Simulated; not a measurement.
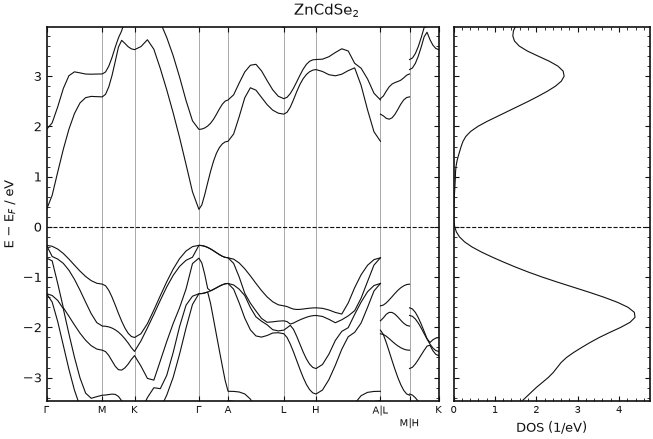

Band structure and density of states. Energies are counted from the Fermi level. The DOS curve is built from the levels of the k mesh with Gaussians 0.55 eV wide, which also blur the band edges; ripples of that width can come from the mesh.

Q: What lattice type does the k path imply?

A: A hexagonal (primitive) lattice: the path Γ–M–K–Γ–A–L–H–A|L–M|H–K runs through the special points of its Brillouin zone.

System: ZnCdSe2, space group P3m1 (No. 156), 4 atoms in the cell, relaxed with r2SCAN.

```
Zn Cd Se
1.0
     4.15434    0.00000    0.00000
    -2.07717    3.59777    0.00000
     0.00000    0.00000    6.88218
Zn Cd Se
1 1 2
Direct
  0.00000 0.00000 0.00062
  0.66667 0.33333 0.49363
  0.66667 0.33333 0.10916
  0.00000 0.00000 0.64458
```

Level of theory: PBE, built-in PAW set, no spin polarisation, no spin-orbit coupling, 12×12×4 k mesh, 420 eV cutoff.

Q: Is there a gap? Give its size, its kind and where the band edges lie.

A: The bands leave a gap. The gap along this path is 0.72 eV and direct: both edges lie at Γ.

Q: What are the direct gaps at Γ, K and A?

A: The direct gaps are 0.72 eV at Γ, 5.73 eV at K and 2.32 eV at A.

Q: How much do the top valence band and the lowest conduction band disperse along the path?

A: The top valence band spans 1.9 eV and the lowest conduction band 3.5 eV.

Spin-orbit coupling is left out, which matters for Se. LDA, GGA and most meta-GGA functionals understate gaps. The cell comes from a database of computed structures, and whether it is the stable form of this composition wasn't checked.

The PBE band structure behind this (4 atoms in its input) took 22 s (wall time) on 2 threads of Arm Neoverse V2, with a peak memory of 0.55 GiB. Launch command: `dft run input.yaml --threads 2 --pin off --max-ram 2211MiB --backend cpu --events-out ev --progress --plain --runs-dir out`. The host was shared, so the time is rough. The program was a development build.
